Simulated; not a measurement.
System: ZnInGaO4.

Space group R3m. The cell comes from a database of computed structures, not from a measurement.

```xyz
21
Lattice="3.3607 0.0000 0.0000 -1.6803 2.9104 0.0000 0.0000 0.0000 26.1402" Properties=species:S:1:pos:R:3 pbc="T T T"
Zn    1.6803    0.9701   14.4221
Zn    0.0000    1.9403   23.1354
Zn    0.0000    0.0000    5.7085
In    1.6803    0.9701    8.7857
In    0.0000    1.9403   17.4990
In    0.0000    0.0000    0.0724
Ga    0.0000    0.0000   20.5731
Ga    1.6803    0.9701    3.1465
Ga    0.0000    1.9403   11.8598
O     1.6803    0.9701   16.4286
O     0.0000    1.9403   25.1419
O     0.0000    0.0000    7.7150
O     0.0000    0.0000   18.5951
O     1.6803    0.9701    1.1682
O     0.0000    1.9403    9.8815
O     1.6803    0.9701   11.8951
O     0.0000    1.9403   20.6084
O     0.0000    0.0000    3.1818
O     0.0000    0.0000   22.5747
O     1.6803    0.9701    5.1478
O     0.0000    1.9403   13.8614
```

The calculation used DFT PBE, scalar-relativistic, plane waves, PAW.

Which states lie at the band edges, or at the Fermi level if it is a metal?

Answer. It is gapped, with a Kohn–Sham gap of 1.1 eV on the k-point mesh.
- The top of the valence band: O 2p (85 %) and Zn 3d (10 %) by Löwdin projection on a minimal orbital set; in space O about 80 %, Zn about 15 %, In little and Ga little.
- The bottom of the conduction band: O 2s (30 %), In 5s (25 %) and Ga 4s (20 %) by Löwdin projection on a minimal orbital set; in space O about 60 %, In about 15 %, Ga about 15 % and Zn about 10 %. The two measures disagree here: the projection uses a minimal set of atomic orbitals, while the spatial cells share out diffuse density by volume.

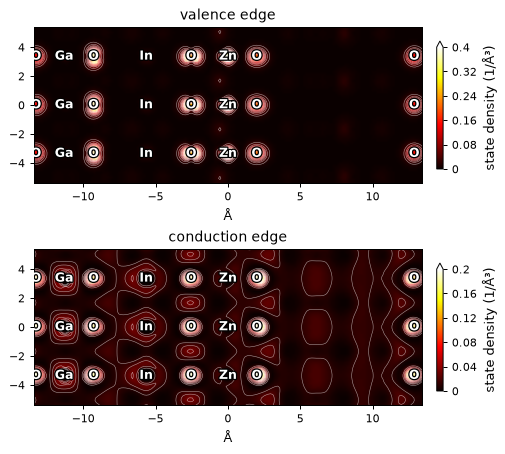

Computed densities of these states (windows −0.6 to 0.0 eV and +1.1 to +1.7 eV about the valence-band maximum) on the (11̄0) plane of the conventional cell.

Core electrons are frozen (PAW), so the fields are smoothed inside the atomic spheres.

The run took 36 s on 2 threads of Intel(R) Xeon(R) Platinum 8259CL CPU @ 2.50GHz (Skylake/Cascade Lake) (shared host), peak memory 0.97 GiB.
